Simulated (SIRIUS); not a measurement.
# Ge (Cmcm) in SIRIUS: reference runs

How does Ge come out in PBEsol? The cell is run as given.

All numbers are computed with SIRIUS 7.12.0; they aren't measurements. Logs are shortened: lines on timing, memory, paths and dates and some standing lists are left out, and cuts for length are marked. The log counts tension as positive stress, the text compression.

**1. The crystal as given**

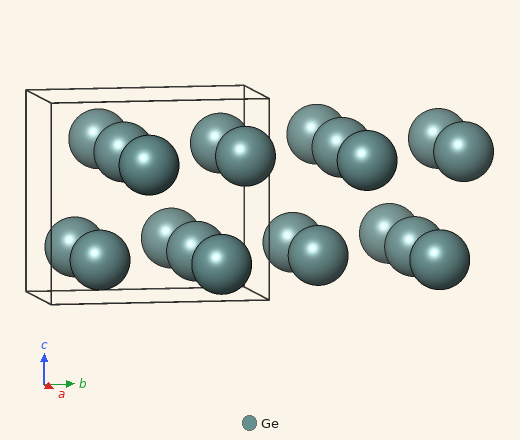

The structure, seen slightly off an axis (germanium teal).

This isn't the form of Ge at room conditions, which is diamond.

**2. Single point, PBEsol**

sirius.json reads:

```json
{
  "control": {
    "processing_unit": "cpu",
    "verbosity": 2,
    "num_bands_to_print": 22,
    "print_forces": true,
    "print_stress": true
  },
  "parameters": {
    "electronic_structure_method": "pseudopotential",
    "xc_functionals": ["XC_GGA_X_PBE_SOL", "XC_GGA_C_PBE_SOL"],
    "gk_cutoff": 8.9,
    "pw_cutoff": 17.8,
    "ngridk": [10, 10, 6],
    "shiftk": [0, 0, 0],
    "smearing": "fermi_dirac",
    "smearing_width": 0.0018374661,
    "num_bands": 22,
    "num_mag_dims": 0,
    "num_dft_iter": 100,
    "energy_tol": 1e-08,
    "density_tol": 1e-06
  },
  "iterative_solver": {
    "type": "davidson",
    "min_tolerance": 1e-10
  },
  "mixer": {
    "type": "anderson",
    "beta": 0.7,
    "max_history": 8
  },
  "settings": {
    "tol_ne": 1e-10,
    "pseudo_grid_cutoff": 6.5
  },
  "unit_cell": {
    "lattice_vectors": [
      [2.812012487198, -4.903252741312, 0.0],
      [2.812012487198, 4.903252741312, 0.0],
      [0.0, 0.0, 8.933861271034]
    ],
    "atom_coordinate_units": "lattice",
    "atom_types": ["Ge"],
    "atom_files": {
      "Ge": "Ge.json"
    },
    "atoms": {
      "Ge": [
        [0.33344663, 0.66655337, 0.25],
        [0.66655337, 0.33344663, 0.75]
      ]
    }
  }
}
```

Potentials or basis: PseudoDojo 0.4.1 PBEsol standard (scalar relativistic).

Run with:

```sh
$ upf_to_json Ge.upf
$ OMP_NUM_THREADS=1 sirius.scf --input=sirius.json --output=out.json --task=0
```

The program printed:

```text
[info] SIRIUS version : 7.12.0
[info] number of MPI ranks           : 1
[info] MPI grid                      : 1 1
[info] maximum number of OMP threads : 1
[fft] FFT context for density and potential
[fft] =====================================
[fft]   comm size                             : 1
[fft]   plane wave cutoff                     : 17.8
[fft]   grid size                             : 36 36 54   total : 69984
[fft]   grid limits                           : -17 18   -17 18   -26 27
[fft]   number of G-vectors within the cutoff : 11700
[fft]   local number of G-vectors             : 11700
[fft]   number of G-shells                    : 3238
[fft] FFT context for coarse grid
[fft] =====================================
[fft]   comm size                             : 1
[fft]   plane wave cutoff                     : 17.8
[fft]   grid size                             : 36 36 54   total : 69984
[fft]   grid limits                           : -17 18   -17 18   -26 27
[fft]   number of G-vectors within the cutoff : 11700
[fft]   local number of G-vectors             : 11700
[fft]   number of G-shells                    : 3238
[unit cell] lattice vectors
[unit cell]   a1 :       2.8120124872     -4.9032527413      0.0000000000
[unit cell]   a2 :       2.8120124872      4.9032527413      0.0000000000
[unit cell]   a3 :       0.0000000000      0.0000000000      8.9338612710
[unit cell] reciprocal lattice vectors
[unit cell]   b1 :       1.1172043751     -0.6407160347      0.0000000000
[unit cell]   b2 :       1.1172043751      0.6407160347     -0.0000000000
[unit cell]   b3 :      -0.0000000000      0.0000000000      0.7033000756
[unit cell] unit cell volume :       246.36030022 [a.u.^3]
[unit cell] 1/sqrt(omega)    :         0.06371103
[unit cell] MT volume        :         0.00000000 ( 0.00%)
[unit cell] IT volume        :       246.36030022 (100.00%)
[unit cell] number of atom types : 1
[unit cell] type id : 0 symbol : Ge mt_radius :  15.590000 num_atoms : 2
[unit cell] total number of atoms : 2
[unit cell] number of symmetry classes : 1
[unit cell] number of PAW atoms : 0
[unit cell] atom id  type id  class id             position                      vector_field
[unit cell] ------------------------------------------------------------------------------------------
[unit cell]      0        0        0      0.33345   0.66655   0.25000      0.00000   0.00000   0.00000
[unit cell]      1        0        0      0.66655   0.33345   0.75000      0.00000   0.00000   0.00000
[unit cell] atom id         position (Cartesian, a.u.)
[unit cell] ---------------------------------------------
[unit cell]      0       2.812012    1.633307    2.233465
[unit cell]      1       2.812012   -1.633307    6.700396
[unit cell] class id : 0 atom id : 0 1
[unit cell] minimum bond length:     5.526253
[unit cell] total number of pseudo wave-functions: 18
[sym] space group number   : 63
[sym] international symbol : Cmcm
[sym] Hall symbol          : -C 2c 2
[sym] space group transformation matrix :
[sym]   0.5000  0.5000  0.0000
[sym]  -0.5000  0.5000  0.0000
[sym]   0.0000  0.0000  1.0000
[sym] space group origin shift :
[sym]   0.0000 -0.0000  0.5000
[sym] number of space group operations  : 8
[sym] number of magnetic group operations : 8
[... 257 lines left out ...]
[find] Efermi                         :       0.46173360
[find] iteration : 8, RMS (target) : 7.1164e-07 (1.0000e-06) , energy difference (target) : -2.3572e-09 (1.0000e-08)
[find] bands are converged : true
[find] iterative solver converged : false
[find] converged after 9 SCF iterations!
[find] Charges and magnetic moments
[find] --------------------------------------------------------------------------------
[find] total charge          : 28.000000
[find] Energy
[find] --------------------------------------------------------------------------------
[find] valence_eval_sum               :      -6.72132599
[find] <rho|V^{XC}>                   :     -28.96535663
[find] <rho|E^{XC}>                   :     -43.18283757
[find] <mag|B^{XC}>                   :       0.00000000
[find] <rho|V^{H}>                    :      87.38154038
[find] one-electron contribution      :     -65.13750973 (Ha),    -130.27501946 (Ry)
[find] hartree contribution           :      43.69077019
[find] xc contribution                :     -43.18283757
[find] ewald contribution             :    -113.75432358
[find] PAW contribution               :       0.00000000
[find] smearing (-TS)                 :      -0.00031043
[find] SCF correction                 :       0.00000034
[find] Total energy                   :    -178.38390035 (Ha),    -356.76780069 (Ry)
[find] Free energy (E-TS)             :    -178.38421077 (Ha),    -356.76842155 (Ry)
[find] band gap (eV)                  :       0.00000000
[find] Efermi                         :       0.46173360
[ground_state] === stress tensor components [kbar] ===
[ground_state] === stress_kin ===
[ground_state] -106722.204458    0.000000    0.000000
[ground_state]     0.000000-106728.574767    0.000000
[ground_state]     0.000000    0.000000-106734.114983
[ground_state] === stress_har ===
[ground_state] -17103.898763    0.000000    0.000000
[ground_state]     0.000000-16954.939424    0.000000
[ground_state]     0.000000    0.000000-18117.858647
[ground_state] === stress_ewald ===
[ground_state] 45746.054851    0.000000    0.000000
[ground_state]     0.00000045996.494263    0.000000
[ground_state]     0.000000    0.00000044105.933967
[ground_state] === stress_vloc ===
[ground_state] -17299.394129   -0.000000    0.000000
[ground_state]    -0.000000-17695.568583    0.000000
[ground_state]     0.000000    0.000000-14641.232109
[ground_state] === stress_xc ===
[ground_state] -16662.667928   -0.000000    0.000000
[ground_state]    -0.000000-16662.594824    0.000000
[ground_state]     0.000000    0.000000-16663.499316
[ground_state] === stress_core ===
[ground_state] 28725.710082    0.000000    0.000000
[ground_state]     0.00000028725.752685    0.000000
[ground_state]     0.000000    0.00000028725.689979
[ground_state] === stress_nonloc ===
[ground_state] 83319.961888    0.000000    0.000000
[ground_state]     0.00000083320.809445    0.000000
[ground_state]     0.000000    0.00000083303.542465
[ground_state] === stress_us_nl ===
[ground_state] 83319.961888    0.000000    0.000000
[ground_state]     0.00000083320.809445    0.000000
[ground_state]     0.000000    0.00000083303.542465
[ground_state] === stress_total ===
[ground_state]     3.561542    0.000000    0.000000
[ground_state]     0.000000    1.378796    0.000000
[ground_state]     0.000000    0.000000  -21.538645
[ground_state] ==== total Forces in Ha/bohr =====
[ground_state] atom:    0, force:       0.0000000     -0.0000079      0.0000000
[ground_state] atom:    1, force:      -0.0000000      0.0000079     -0.0000000
[ground_state] ==== ultrasoft contribution from Qij =====
[ground_state] atom:    0, force:       0.0000000      0.0000000      0.0000000
[ground_state] atom:    1, force:       0.0000000      0.0000000      0.0000000
[ground_state] ==== non-local contribution from Beta-projector =====
[ground_state] atom:    0, force:       0.0000000      0.0013157      0.0000000
[ground_state] atom:    1, force:      -0.0000000     -0.0013157     -0.0000000
[ground_state] ==== contribution from local potential =====
[ground_state] atom:    0, force:       0.0000000      0.0142283      0.0000000
[ground_state] atom:    1, force:       0.0000000     -0.0142283      0.0000000
[ground_state] ==== contribution from core density =====
[ground_state] atom:    0, force:       0.0000000      0.0000054      0.0000000
[ground_state] atom:    1, force:      -0.0000000     -0.0000054      0.0000000
[ground_state] ==== Ewald forces from ions =====
[ground_state] atom:    0, force:       0.0000000     -0.0155580      0.0000000
[ground_state] atom:    1, force:      -0.0000000      0.0155580      0.0000000
[~DFT_ground_state] local op. applied: 55546
[~DFT_ground_state] evp. work count: 10285.8
[~DFT_ground_state] number of iterative solver steps: 2873
```

Run time: 58 s. Hardware: 1 thread of Intel Xeon 6975P-C (Granite Rapids), shared host; peak memory 0.7 GiB.

What came out:

* Free energy: -4854.0817 eV
* Pressure: 0.6 GPa
* Band gap on the k mesh: none (metal or under the smearing width)

Stress tensor (GPa, compression positive):
```
-0.36  0.00  0.00
 0.00 -0.14  0.00
 0.00  0.00  2.15
```

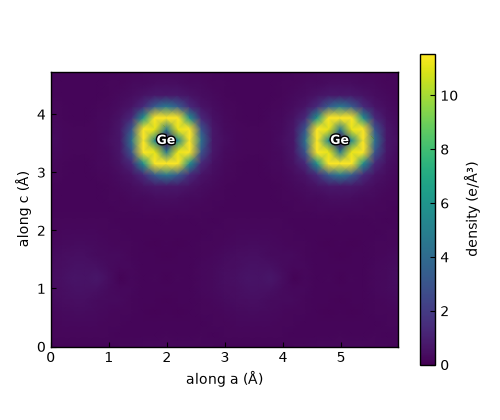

Electron density as the program wrote it (valence pseudo-density with augmentation) in the ac plane at y = 0.333 (fractional), which holds Ge.
